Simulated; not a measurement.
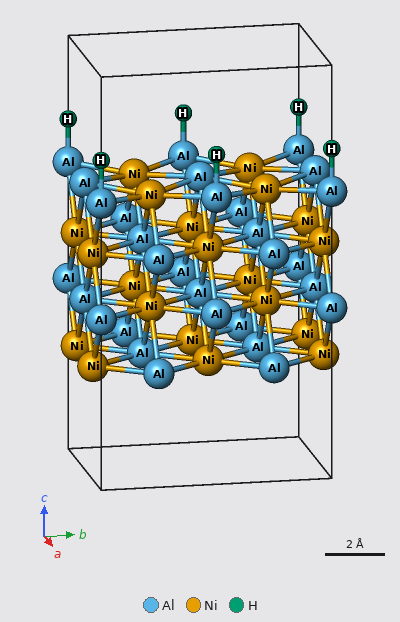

Fig. 1: The structure as given in the input (ball-and-stick view of the 1 × 2 repeat of the cell, with the vacuum cut short, seen slightly off an axis). An atom can appear more than once, as a periodic image.

## Geometry relaxation, with input and output: Al$_{8}$Ni$_{8}$H (part 1 of 3)

- system: Al$_{8}$Ni$_{8}$H (slab, 17 atoms in the cell)
- method: DFT PBE+D3(BJ), scalar-relativistic, plane waves, PAW, no spin polarisation

The structure derives from an entry of the Crystallography Open Database. The input holds or restrains some coordinates.

Input file:
```yaml
crystal:
  lattice:
    - [5.7148460082, 0.0, 0.0]
    - [0.0, 4.0410063658, 0.0]
    - [0.0, 0.0, 25.0615095488]
  atoms:
    - { symbol: Al, position: [0.0, 0.5, 0.3391655233] }
    - { symbol: Al, position: [0.5, 0.5, 0.3391655233] }
    - { symbol: Ni, position: [0.25, 0.0, 0.3391655233] }
    - { symbol: Ni, position: [0.75, 0.0, 0.3391655233] }
    - { symbol: Al, position: [0.0, 0.0, 0.4197872902] }
    - { symbol: Al, position: [0.5, 0.0, 0.4197872902] }
    - { symbol: Ni, position: [0.25, 0.5, 0.4197872902] }
    - { symbol: Ni, position: [0.75, 0.5, 0.4197872902] }
    - { symbol: Al, position: [0.0, 0.5, 0.5007267544] }
    - { symbol: Al, position: [0.5, 0.5, 0.5007267544] }
    - { symbol: Ni, position: [0.25, 0.0, 0.4993807271] }
    - { symbol: Ni, position: [0.75, 0.0, 0.4993807271] }
    - { symbol: Al, position: [0.0, 0.0, 0.5849992913] }
    - { symbol: Al, position: [0.5, 0.0, 0.5849992913] }
    - { symbol: Ni, position: [0.25, 0.5, 0.5777655621] }
    - { symbol: Ni, position: [0.75, 0.5, 0.5777655621] }
    - { symbol: H, position: [0.0, 0.0, 0.6456500672] }
basis:
  ecutwfc: 420
kpoints:
  mp_grid: { grid: [5, 7, 1] }
hamiltonian:
  xc: pbe
  dispersion: d3bj
scf:
  occupations: { method: gaussian, width: 0.1 }
output:
  forces: true
  eigenvalues: true
  write_density: true
  write_potential: true
  elf: true
  volumetric_format: npy
relax:
  adjacent_minimum: "off"
  f_tol: 0.03
  max_steps: 70
  constraints: [{ sites: [0, 1, 2, 3, 4, 5, 6, 7] }]
efield:
  axis: 3
  dipole_correction: true
```

Run as:
```bash
dft run input.yaml --threads 2 --pin off --max-ram 5120MiB --backend cpu --events-out ev --progress --plain --runs-dir out
```

The program's output:
```
Engine: dft, aarch64-unknown-linux-gnu
Pseudopotentials: kind: paw
Pseudopotential: Al, paw, valence charge 3, recommended cutoff 420 eV (normal), Al.paw
Pseudopotential: Ni, paw, valence charge 18, recommended cutoff 420 eV (normal), Ni.paw
Pseudopotential: H, paw, valence charge 1, recommended cutoff 420 eV (normal), H.paw
Functional definition: PBE
  parameter kappa = 0.804
  parameter beta = 0.06672455060314922
  exchange = pbe_x(kappa = kappa, mu = beta*pi^2/3)
  correlation = pbe_c(beta = beta)
Crystal: 17 atoms, lattice volume = 578.764 Å³
Basis set: ecut = 420 eV, 11373 PW (Γ), exchange–correlation on 80×60×360 points (8 copies of the dense FFT grid, shifted against one another)
Bands: 102, of which v1, the nominal top of the filled ones, is band 85 counted from 1 (84 counted from 0)
Symmetry: 4 space group operations
Space group: Pmm2 (ITA 25), of the structure as read, at distance tolerance 8.3e-5 Å
k-points: 12 of 35
Non-local potential: Al, projectors of the file, l = 0: 2, l = 1: 2, l = 2: 1
Non-local potential: Ni, projectors of the file, l = 0: 3, l = 1: 2, l = 2: 3, l = 3: 1
Non-local potential: H, projectors of the file, l = 0: 2, l = 1: 1
PAW form: soft (Blöchl's): semilocal exchange-correlation on the pseudo side does not see the compensation charge
PAW one-centre angular grid: Al, 110 points (default); XC on 64 Gauss nodes
PAW one-centre angular grid: Ni, 590 points (default); XC on 64 Gauss nodes
PAW one-centre angular grid: H, 110 points (default); XC on 64 Gauss nodes
Initial density: superposition of atomic densities (neutral atoms: chi_scale 0, normalization atom), corrected by the library's trained network
Initial wavefunctions: pseudopotential atomic-orbital guess
Functional: x = pbe(κ = 0.804, μ = 0.2195149727645171), c = pbe(β = 0.06672455060314922)
SCF iter   1: F=—  HF=-51044.137457 eV  |F-HF|=—  |Δ(HF+E_count)|=         —  Δρ=4.28e-3  dr2=4.23e-1  ethr=1.77e-3  p=-0.071 e·Å  D=-2.22e-2 V/Å  ΔV_dip=0.56 eV  dr2_dipole=1.53e-1  V_vac-E_F(+/−)=5.35/4.79 eV  ⟨swp⟩=10.9  Hψ=6272  notcnv=0  defer=19
efield: sawtooth ramp at fractional position 0.9424 (placed from the atoms, in the widest stretch of the axis that holds none; the zero of the levels goes with the place), width 0.1000; the density the first Hamiltonian is built on has a dipole p = -0.071 e·Å; the dipole correction subtracts the counter field D = -2.22e-2 V/Å, which shifts the + side's vacuum level by +0.56 eV against the − side's; the planar-averaged density in the ramp window peaks in size at 3.8e-5 e/Å³
preconditioner: auto → LDOS  [metal: Δε(μ)=0.049 eV  Ē_g=5.933 eV  σ=0.100 eV  W_gap=0.27  n_scr=114 (ndim 8)  ℏωp=15.8 eV  f_vac=0.600  D(μ)=8.42/eV (n_scr^D=36)  β→1.0]
SCF iter   2: F=—  HF=-51044.141469 eV  |F-HF|=—  |Δ(HF+E_count)|=   4.01e-3  Δρ=2.90e-3  dr2=1.59e-1  ethr=2.50e-4  p=-0.000 e·Å  D=-2.35e-5 V/Å  ΔV_dip=0.00 eV  dr2_dipole=7.24e-2  V_vac-E_F(+/−)=4.97/4.97 eV  ⟨swp⟩=2.0  Hψ=2040  notcnv=0  defer=125
SCF iter   3: F=—  HF=-51044.130544 eV  |F-HF|=—  |Δ(HF+E_count)|=   1.09e-2  Δρ=1.76e-3  dr2=1.42e-2  ethr=9.38e-5  p=-0.035 e·Å  D=-1.08e-2 V/Å  ΔV_dip=0.27 eV  dr2_dipole=1.12e-3  V_vac-E_F(+/−)=5.13/4.86 eV  ⟨swp⟩=2.0  Hψ=1666  notcnv=0  defer=125
SCF iter   4: F=—  HF=-51044.130259 eV  |F-HF|=—  |Δ(HF+E_count)|=   2.86e-4  Δρ=6.45e-4  dr2=2.44e-3  ethr=8.42e-6  p=-0.029 e·Å  D=-9.09e-3 V/Å  ΔV_dip=0.23 eV  dr2_dipole=2.62e-4  V_vac-E_F(+/−)=5.11/4.88 eV  ⟨swp⟩=2.2  Hψ=1834  notcnv=0  defer=100
SCF iter   5: F=—  HF=-51044.130340 eV  |F-HF|=—  |Δ(HF+E_count)|=   8.13e-5  Δρ=1.45e-4  dr2=1.66e-4  ethr=1.45e-6  p=-0.028 e·Å  D=-8.70e-3 V/Å  ΔV_dip=0.22 eV  dr2_dipole=2.84e-6  V_vac-E_F(+/−)=5.10/4.89 eV  ⟨swp⟩=2.0  Hψ=1567  notcnv=0  defer=98
SCF iter   6: F=—  HF=-51044.130452 eV  |F-HF|=—  |Δ(HF+E_count)|=   1.12e-4  Δρ=6.48e-5  dr2=1.92e-5  ethr=9.85e-8  p=-0.028 e·Å  D=-8.69e-3 V/Å  ΔV_dip=0.22 eV  dr2_dipole=1.52e-6  V_vac-E_F(+/−)=5.10/4.89 eV  ⟨swp⟩=2.0  Hψ=1596  notcnv=0  defer=98
SCF iter   7: F=-51044.130485 eV  HF=-51044.130483 eV  |F-HF|=2.22e-6  |Δ(HF+E_count)|=   3.10e-5  Δρ=3.39e-5  dr2=6.76e-6  ethr=1.14e-8  p=-0.028 e·Å  D=-8.72e-3 V/Å  ΔV_dip=0.22 eV  dr2_dipole=7.04e-7  V_vac-E_F(+/−)=5.11/4.89 eV  ⟨swp⟩=27.2  Hψ=14548  notcnv=0
SCF 1 converged in 7 iterations: F = -51044.130485 eV  dr2 = 6.76e-6
  greatest PAW one-centre occupation: 1.001 electrons in one spin orbital (limit 2), on the Ni atom at site 15 (counted from 0), in its partial waves of l = 1
relax step   1: F+E_penalty+E_count = -51044.13048482 eV  Δ(F+E_penalty+E_count) = +0.000e0 eV  max|allowed force component| = 1.515e0 eV/Å  Δτ_max = 0.0000 Å  (7 SCF iters, dr2 threshold 2.25e-5 eV, accepted)
Initial density: handed on by an earlier stage of this run
Initial wavefunctions: those handed on with the density
iter 1 solved again at ethr=4.75e-5 eV; its pass at ethr=3.10e-3 eV (dr2=8.02e-2 eV) is discarded
SCF iter   1: F=—  HF=-51044.247367 eV  |F-HF|=—  |Δ(HF+E_count)|=         —  Δρ=2.64e-3  dr2=7.49e-2  ethr=4.75e-5  p=-0.028 e·Å  D=-8.72e-3 V/Å  ΔV_dip=0.22 eV  dr2_dipole=6.03e-3  V_vac-E_F(+/−)=5.10/4.88 eV  ⟨swp⟩=2.1  Hψ=3989  notcnv=0  defer=110
efield: sawtooth ramp at fractional position 0.9424 (handed on by an earlier solve), width 0.1000; the density the first Hamiltonian is built on has a dipole p = -0.028 e·Å; the dipole correction subtracts the counter field D = -8.72e-3 V/Å, which shifts the + side's vacuum level by +0.22 eV against the − side's; the planar-averaged density in the ramp window peaks in size at 6.2e-6 e/Å³
preconditioner: auto → LDOS  [metal: Δε(μ)=0.036 eV  Ē_g=5.959 eV  σ=0.100 eV  W_gap=0.20  n_scr=114 (ndim 8)  ℏωp=15.8 eV  f_vac=0.600  D(μ)=9.09/eV (n_scr^D=44)  β→1.0]
SCF iter   2: F=—  HF=-51044.243763 eV  |F-HF|=—  |Δ(HF+E_count)|=   3.60e-3  Δρ=1.78e-3  dr2=4.42e-2  ethr=4.43e-5  p=-0.034 e·Å  D=-1.07e-2 V/Å  ΔV_dip=0.27 eV  dr2_dipole=1.73e-3  V_vac-E_F(+/−)=5.16/4.89 eV  ⟨swp⟩=2.0  Hψ=1889  notcnv=0  defer=110
SCF iter   3: F=—  HF=-51044.235578 eV  |F-HF|=—  |Δ(HF+E_count)|=   8.18e-3  Δρ=1.07e-3  dr2=6.83e-3  ethr=2.61e-5  p=-0.040 e·Å  D=-1.24e-2 V/Å  ΔV_dip=0.31 eV  dr2_dipole=8.50e-4  V_vac-E_F(+/−)=5.19/4.88 eV  ⟨swp⟩=2.0  Hψ=1824  notcnv=0  defer=115
SCF iter   4: F=—  HF=-51044.234848 eV  |F-HF|=—  |Δ(HF+E_count)|=   7.30e-4  Δρ=3.03e-4  dr2=7.16e-4  ethr=4.04e-6  p=-0.038 e·Å  D=-1.19e-2 V/Å  ΔV_dip=0.30 eV  dr2_dipole=8.69e-5  V_vac-E_F(+/−)=5.18/4.89 eV  ⟨swp⟩=2.1  Hψ=1769  notcnv=0  defer=119
SCF iter   5: F=-51044.234966 eV  HF=-51044.234901 eV  |F-HF|=6.45e-5  |Δ(HF+E_count)|=   5.33e-5  Δρ=9.47e-5  dr2=6.04e-5  ethr=5.92e-8  p=-0.037 e·Å  D=-1.16e-2 V/Å  ΔV_dip=0.29 eV  dr2_dipole=8.07e-6  V_vac-E_F(+/−)=5.18/4.89 eV  ⟨swp⟩=23.8  Hψ=15273  notcnv=0
SCF 2 converged in 5 iterations: F = -51044.234966 eV  dr2 = 6.04e-5
  Residual-converged pass: ⟨swp⟩=1.0  Hψ=1272  notcnv=0  max |occ|·‖R‖ = 7.0e-9 eV (tolerance 1.0e-8 eV)  dr2=6.04e-5  dr2_onsite=6.37e-6  max |Δocc| = 1.2e-11
  greatest PAW one-centre occupation: 1.001 electrons in one spin orbital (limit 2), on the Ni atom at site 14 (counted from 0), in its partial waves of l = 1
relax step   2: F+E_penalty+E_count = -51044.23496564 eV  Δ(F+E_penalty+E_count) = -1.045e-1 eV  max|allowed force component| = 4.665e-1 eV/Å  Δτ_max = 0.0875 Å  (5 SCF iters, dr2 threshold 1.00e-4 eV, accepted)
SCF iter   1: F=—  HF=-51044.279963 eV  |F-HF|=—  |Δ(HF+E_count)|=         —  Δρ=2.63e-3  dr2=8.66e-2  ethr=3.44e-4  p=-0.037 e·Å  D=-1.16e-2 V/Å  ΔV_dip=0.29 eV  dr2_dipole=7.47e-3  V_vac-E_F(+/−)=5.17/4.88 eV  ⟨swp⟩=3.9  Hψ=2549  notcnv=0  defer=107
efield: sawtooth ramp at fractional position 0.9424 (handed on by an earlier solve), width 0.1000; the density the first Hamiltonian is built on has a dipole p = -0.037 e·Å; the dipole correction subtracts the counter field D = -1.16e-2 V/Å, which shifts the + side's vacuum level by +0.29 eV against the − side's; the planar-averaged density in the ramp window peaks in size at 7.9e-6 e/Å³
preconditioner: auto → LDOS  [metal: Δε(μ)=0.017 eV  Ē_g=5.970 eV  σ=0.100 eV  W_gap=0.09  n_scr=114 (ndim 8)  ℏωp=15.8 eV  f_vac=0.599  D(μ)=8.99/eV (n_scr^D=44)  β→1.0]
SCF iter   2: F=—  HF=-51044.275947 eV  |F-HF|=—  |Δ(HF+E_count)|=   4.02e-3  Δρ=2.16e-3  dr2=5.81e-2  ethr=5.13e-5  p=-0.040 e·Å  D=-1.24e-2 V/Å  ΔV_dip=0.31 eV  dr2_dipole=1.53e-3  V_vac-E_F(+/−)=5.20/4.89 eV  ⟨swp⟩=3.0  Hψ=2625  notcnv=0  defer=119
SCF iter   3: F=—  HF=-51044.263740 eV  |F-HF|=—  |Δ(HF+E_count)|=   1.22e-2  Δρ=1.04e-3  dr2=5.40e-3  ethr=3.44e-5  p=-0.044 e·Å  D=-1.39e-2 V/Å  ΔV_dip=0.35 eV  dr2_dipole=4.62e-4  V_vac-E_F(+/−)=5.23/4.88 eV  ⟨swp⟩=2.0  Hψ=1809  notcnv=0  defer=119
SCF iter   4: F=—  HF=-51044.263658 eV  |F-HF|=—  |Δ(HF+E_count)|=   8.22e-5  Δρ=3.60e-4  dr2=6.37e-4  ethr=3.20e-6  p=-0.044 e·Å  D=-1.36e-2 V/Å  ΔV_dip=0.34 eV  dr2_dipole=3.51e-5  V_vac-E_F(+/−)=5.23/4.88 eV  ⟨swp⟩=2.2  Hψ=1732  notcnv=0  defer=118
SCF iter   5: F=—  HF=-51044.263779 eV  |F-HF|=—  |Δ(HF+E_count)|=   1.21e-4  Δρ=7.10e-5  dr2=3.12e-5  ethr=3.77e-7  p=-0.043 e·Å  D=-1.34e-2 V/Å  ΔV_dip=0.34 eV  dr2_dipole=1.25e-6  V_vac-E_F(+/−)=5.22/4.88 eV  ⟨swp⟩=2.0  Hψ=1738  notcnv=0  defer=115
SCF iter   6: F=-51044.263886 eV  HF=-51044.263854 eV  |F-HF|=3.19e-5  |Δ(HF+E_count)|=   7.50e-5  Δρ=3.29e-5  dr2=5.99e-6  ethr=8.05e-9  p=-0.043 e·Å  D=-1.35e-2 V/Å  ΔV_dip=0.34 eV  dr2_dipole=5.06e-7  V_vac-E_F(+/−)=5.22/4.88 eV  ⟨swp⟩=23.8  Hψ=14429  notcnv=0
SCF 3 converged in 6 iterations: F = -51044.263886 eV  dr2 = 5.99e-6
relax step   3: F+E_penalty+E_count = -51044.26388590 eV  Δ(F+E_penalty+E_count) = -2.892e-2 eV  max|allowed force component| = 5.611e-2 eV/Å  Δτ_max = 0.0567 Å  (6 SCF iters, dr2 threshold 1.36e-5 eV, accepted)
```

Cost: the PBE+D3(BJ) relaxation behind this (17 atoms in its input) took 5.2 min of wall time on 2 threads of Arm Neoverse V1, with a peak memory of 1.3 GiB. The host was shared, so the time is rough. The program was a development build.
